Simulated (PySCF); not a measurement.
## C: converge calculation

The run: converge calculation of C (Fd-3m, 2 atoms in the cell). Method and program: Kohn-Sham DFT of a periodic cell in Gaussian orbitals, PBE0, pob-dzvp-rev2 (all-electron), no spin polarisation (PySCF 2.14.0).

The structure derives from an entry of the Crystallography Open Database. It belongs to a series of runs on one base structure; here: auxiliary basis = 2.

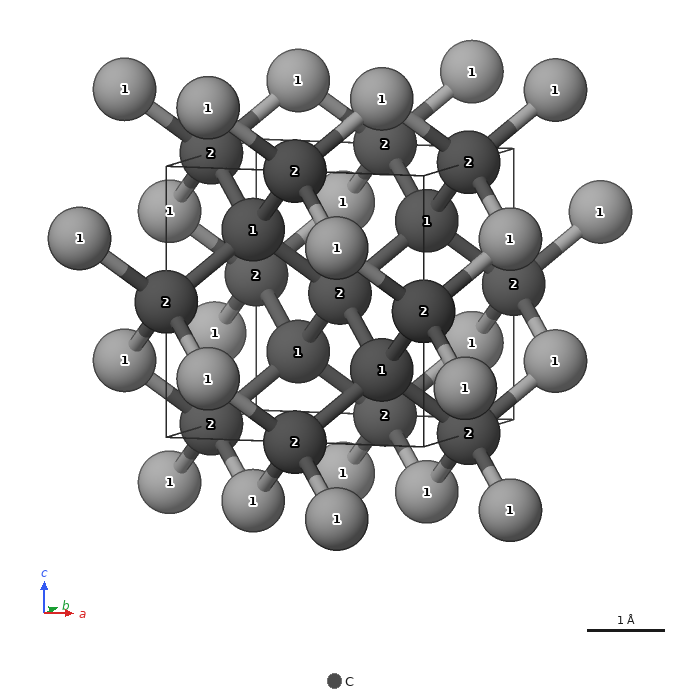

*The structure (ball-and-stick view of the cell 4 times as large as that of the calculation, set on its symmetry axes, seen slightly off an axis; neighbours outside the cell are drawn fainter; atoms are numbered from 1 in the order of the input).*

Near neighbours in the crystal (not all of them lie inside the picture): C has 4 C at 1.54 Å.

Input:
```python
import json
import numpy as np
from pyscf.pbc import gto, scf, dft, df

cell = gto.Cell()
cell.basis = 'pob-dzvp-rev2'
cell.fromfile('C.xyz')
cell.exp_to_discard = 0.1
cell.precision = 1e-08
cell.max_memory = 2940  # MB
cell.verbose = 4
cell.build()

res = {}
kpts = cell.make_kpts([2, 2, 2])
mf = dft.KRKS(cell, kpts, xc='pbe0', exxdiv='ewald')
mf = mf.density_fit()
mf.with_df.auxbasis = df.aug_etb(cell, beta=2)
mf.with_df._cderi_to_save = 'cderi.h5'
mf.with_df.build(j_only=False)
mf = mf.smearing(sigma=0.00183747, method='fermi')  # hartree
mf.conv_tol = 1e-07
mf.max_cycle = 60

mf.kernel()
res.update(converged=bool(mf.converged), e_tot=mf.e_tot, nelec=cell.nelectron, nao=cell.nao, mesh=list(map(int, cell.mesh)), a=cell.lattice_vectors().tolist(), coords=cell.atom_coords().tolist(),
           mo_energy=[np.real(x).tolist() for x in mf.mo_energy], mo_occ=[np.real(x).tolist() for x in mf.mo_occ])
res.update(e_free=mf.e_free, e_zero=mf.e_zero)
res.update(kpts=cell.get_scaled_kpts(kpts).tolist())
res['parts'] = {k: float(np.real(v)) for k, v in mf.scf_summary.items() if np.isscalar(v)}
json.dump(res, open('results.json', 'w'))
if not mf.converged:
    raise SystemExit('SCF not converged')

print('levels (eV)')
for i, kp in enumerate(res['kpts'][:40]):
    print('k %7.4f %7.4f %7.4f  ' % tuple(kp), ' '.join('%.3f' % (x * 27.211386) for x in res['mo_energy'][i][:11]))

# Mulliken populations
dm, s = np.asarray(mf.make_rdm1()), np.asarray(mf.get_ovlp())
sites = cell.aoslice_by_atom()[:, 2:]
tot = np.einsum('kij,kji->i', dm, s).real / len(kpts)
res['mulliken'] = [cell.atom_charge(i) - tot[a0:a1].sum() for i, (a0, a1) in enumerate(sites)]
print('Mulliken charges', np.round(res['mulliken'], 5))
res['meta_lowdin'] = mf.mulliken_meta()[1].tolist()
res['done'] = True
json.dump(res, open('results.json', 'w'))
```

File C.xyz:
```
2
Lattice="0.0000000000 1.7833700000 1.7833700000 1.7833700000 0.0000000000 1.7833700000 1.7833700000 1.7833700000 0.0000000000" Properties=species:S:1:pos:R:3 pbc="T T T"
C      2.6750550000      2.6750550000      2.6750550000
C      1.7833700000      1.7833700000      1.7833700000
```

Launched with:
```bash
OMP_NUM_THREADS=2 python -u run.py > log
```

Log:
```
Discarded 0 diffused primitive functions, 0 contracted functions
ETB for C: l = 0, exps = 0.47094292 * 2^n , n = 0..12
ETB for C: l = 1, exps = 0.4452317481066434 * 2^n , n = 0..8
ETB for C: l = 2, exps = 0.42092428 * 2^n , n = 0..6
ETB for C: l = 3, exps = 0.6670701318450671 * 2^n , n = 0..2
ETB for C: l = 4, exps = 1.05715584 * 2^n , n = 0..0

******** <class 'pyscf.pbc.df.df.GDF'> ********
auxbasis = {'C': [[0, [np.float64(1928.98220032), 1]], [0, [np.float64(964.49110016), 1]], [0, [np.float64(482.24555008), 1]], [0, [np.float64(241.12277504), 1]], [0, [np.float64(120.56138752), 1]], [0, [np.float64(60.28069376), 1]], [0, [np.float64(30.14034688), 1]], [0, [np.float64(15.07017344), 1]], [0, [np.float64(7.53508672), 1]], [0, [np.float64(3.76754336), 1]], [0, [np.float64(1.88377168), 1]], [0, [np.float64(0.94188584), 1]], [0, [np.float64(0.47094292), 1]], [1, [np.float64(113.97932751530071), 1]], [1, [np.float64(56.989663757650355), 1]], [1, [np.float64(28.494831878825178), 1]], [1, [np.float64(14.247415939412589), 1]], [1, [np.float64(7.123707969706294), 1]], [1, [np.float64(3.561853984853147), 1]], [1, [np.float64(1.7809269924265736), 1]], [1, [np.float64(0.8904634962132868), 1]], [1, [np.float64(0.4452317481066434), 1]], [2, [np.float64(26.93915392), 1]], [2, [np.float64(13.46957696), 1]], [2, [np.float64(6.73478848), 1]], [2, [np.float64(3.36739424), 1]], [2, [np.float64(1.68369712), 1]], [2, [np.float64(0.84184856), 1]], [2, [np.float64(0.42092428), 1]], [3, [np.float64(2.6682805273802686), 1]], [3, [np.float64(1.3341402636901343), 1]], [3, [np.float64(0.6670701318450671), 1]], [4, [np.float64(1.05715584), 1]]]}
exp_to_discard = 0.1
len(kpts) = 8
Drop 0 primitive fitting functions
make aux basis, num shells = 66, num cGTOs = 210
auxcell.rcut 10.895638670787083

******** <class 'pyscf.pbc.df.rsdf_builder._RSGDFBuilder'> ********
mesh = [7 7 7] (343 PWs)
ke_cutoff = 7.820987783572838
omega = 0.34121249501821643
exclude_d_aux = True
exclude_dd_block = True
j2c_eig_always = False
has_long_range = True

******** <class 'pyscf.pbc.scf.smearing.SmearingKRKS'> ********
method = SmearingKRKS
initial guess = minao
damping factor = 0
level_shift factor = 0
DIIS = <class 'pyscf.scf.diis.CDIIS'>
diis_start_cycle = 1
diis_space = 8
diis_damp = 0
SCF conv_tol = 1e-07
SCF conv_tol_grad = None
SCF max_cycles = 60
direct_scf = True
direct_scf_tol = 1e-13

******** PBC SCF flags ********
N kpts = 8
Exchange divergence treatment (exxdiv) = ewald
    madelung (= occupied orbital energy shift) = 0.34011513662790605
    Total energy shift due to Ewald probe charge = -1/2 * Nelec*madelung = -2.04069081977
Smearing method = fermi
DF object = <pyscf.pbc.df.df.GDF object>
XC functionals = pbe0
small_rho_cutoff = 0
radial grids:
    Treutler-Ahlrichs [JCP 102, 346 (1995); DOI:10.1063/1.469408] (M4) radial grids

becke partition: Becke, JCP 88, 2547 (1988); DOI:10.1063/1.454033
pruning grids: <function nwchem_prune>
grids dens level: 3
symmetrized grids: False
atomic radii adjust function: <function treutler_atomic_radii_adjust>
Set gradient conv threshold to 0.000316228

******** <class 'pyscf.pbc.df.rsdf_builder._RSNucBuilder'> ********
mesh = [9 9 9] (729 PWs)
ke_cutoff = 13.903978281907268
omega = 0.4704335680132057
exclude_d_aux = False
exclude_dd_block = True
j2c_eig_always = False
has_long_range = True
tot grids = 27685
cell vol = 76.5510173  sum(weights) = 76.9065994
nelec by numeric integration = 12.007925614229187
init E= -76.8027317381751
    sigma = 0.00183747  Optimized mu = 0.581608194806  entropy = -0
nelec by numeric integration = 12.003892035816254
    Total E(T) = -75.9934224628598  Free energy = -75.9934224628598  E0 = -75.9934224628598
cycle= 1 E= -75.9934224628598  delta_E= 0.809  |g|= 0.272  |ddm|=    6
    sigma = 0.00183747  Optimized mu = 0.637570959994  entropy = -0
nelec by numeric integration = 12.004205831247631
    Total E(T) = -75.9961318900052  Free energy = -75.9961318900052  E0 = -75.9961318900052
cycle= 2 E= -75.9961318900052  delta_E= -0.00271  |g|= 0.0449  |ddm|= 0.655
    sigma = 0.00183747  Optimized mu = 0.624724223409  entropy = -0
nelec by numeric integration = 12.004170878334788
    Total E(T) = -75.9961934689239  Free energy = -75.9961934689239  E0 = -75.9961934689239
cycle= 3 E= -75.9961934689239  delta_E= -6.16e-05  |g|= 0.00214  |ddm|= 0.109
    sigma = 0.00183747  Optimized mu = 0.625075451383  entropy = -0
nelec by numeric integration = 12.004175505996255
    Total E(T) = -75.9961940466533  Free energy = -75.9961940466533  E0 = -75.9961940466533
cycle= 4 E= -75.9961940466533  delta_E= -5.78e-07  |g|= 0.000102  |ddm|= 0.00489
    sigma = 0.00183747  Optimized mu = 0.625056528453  entropy = -0
nelec by numeric integration = 12.004175819056403
    Total E(T) = -75.9961940487189  Free energy = -75.9961940487189  E0 = -75.9961940487189
cycle= 5 E= -75.9961940487189  delta_E= -2.07e-09  |g|= 3.9e-05  |ddm|= 0.00061
    sigma = 0.00183747  Optimized mu = 0.625054709604  entropy = -0
nelec by numeric integration = 12.004175826600944
    Total E(T) = -75.9961940487026  Free energy = -75.9961940487026  E0 = -75.9961940487026
Extra cycle  E= -75.9961940487026  delta_E= 1.63e-11  |g|= 4.69e-05  |ddm|= 7.73e-05
converged SCF energy = -75.9961940487026
levels (eV)
k  0.0000  0.0000  0.0000   -260.826 -260.806 -10.441 12.560 12.560 12.560 21.002 21.002 21.002 30.062 37.208
k -0.0000 -0.0000  0.5000   -260.824 -260.814 -4.138 -1.640 9.587 9.587 24.024 24.024 24.937 32.104 38.641
k  0.0000  0.5000 -0.0000   -260.824 -260.814 -4.138 -1.640 9.587 9.587 24.024 24.024 24.937 32.104 38.641
k  0.0000  0.5000  0.5000   -260.820 -260.820 -0.961 -0.961 5.883 5.883 20.055 20.055 33.100 33.100 39.927
k  0.5000  0.0000  0.0000   -260.824 -260.814 -4.138 -1.640 9.587 9.587 24.024 24.024 24.937 32.104 38.641
k  0.5000  0.0000  0.5000   -260.820 -260.820 -0.961 -0.961 5.883 5.883 20.055 20.055 33.100 33.100 39.927
k  0.5000  0.5000  0.0000   -260.820 -260.820 -0.961 -0.961 5.883 5.883 20.055 20.055 33.100 33.100 39.927
k  0.5000  0.5000  0.5000   -260.824 -260.814 -4.138 -1.640 9.587 9.587 24.024 24.024 24.937 32.104 38.641
Mulliken charges [-0.00014  0.00014]
 ** Mulliken pop on meta-lowdin orthogonal AOs **
 ** Mulliken pop  **
pop of  0 C 1s            1.99989
pop of  0 C 2s            0.92600
pop of  0 C 3s            0.00170
pop of  0 C 2px           1.01897
pop of  0 C 2py           1.01897
pop of  0 C 2pz           1.01897
pop of  0 C 3px           0.00377
pop of  0 C 3py           0.00377
pop of  0 C 3pz           0.00377
pop of  0 C 3dxy          0.00139
pop of  0 C 3dyz          0.00139
pop of  0 C 3dz^2         0.00001
pop of  0 C 3dxz          0.00139
pop of  0 C 3dx2-y2       0.00001
pop of  1 C 1s            1.99989
pop of  1 C 2s            0.92599
pop of  1 C 3s            0.00170
pop of  1 C 2px           1.01897
pop of  1 C 2py           1.01897
pop of  1 C 2pz           1.01897
pop of  1 C 3px           0.00377
pop of  1 C 3py           0.00377
pop of  1 C 3pz           0.00377
pop of  1 C 3dxy          0.00139
pop of  1 C 3dyz          0.00139
pop of  1 C 3dz^2         0.00001
pop of  1 C 3dxz          0.00139
pop of  1 C 3dx2-y2       0.00001
 ** Mulliken atomic charges  **
charge of    0C =     -0.00001
charge of    1C =      0.00001
```

Summary:

- outcome: converged
- space group (tolerance 0.01 Å): Fd-3m (227)
- electrons in bands: 12
- free energy: −2067.9618 eV
- total energy: −2067.9618 eV
- Fermi energy of the self-consistent step: 17.009 eV
- gap on the k-point mesh: 7.49 eV
- hardware: 2 threads of Intel Xeon @ 2.50GHz (Skylake/Cascade Lake), 189 GiB of memory available, shared host
- wall time: 63 s (CPU time 1.9 min)
- peak memory: 0.57 GiB

Notes:

Points of doubt noted for this run: coarse mesh; mesh coarse for exact exchange. The k-point mesh may be coarse for a cell of this size, so the results may not be converged.
